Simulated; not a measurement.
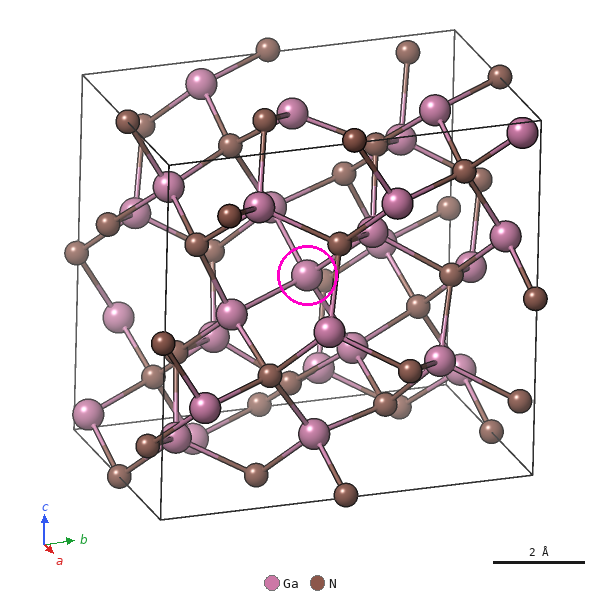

We look at a ball-and-stick model of the crystal slightly off an axis. The supercell is outlined; an atom on or near a face, edge or corner is repeated at each equivalent position. The host is GaN, in a cell of 48 sites, and the cell carries a charge of -2. A ring marks the defect's site.

> What imperfection does the supercell contain?

Gallium on a nitrogen site (an antisite). It is bonded to four Ga in a tetrahedral arrangement at about 2.2 Å.

The atoms were relaxed in the host's cell with the program, DFT PBE, scalar-relativistic, plane waves, PAW.

The PBE relaxation behind this (48 atoms in its input) took 64 s (wall time) on 4 threads (processor not recorded). The program was a development build.
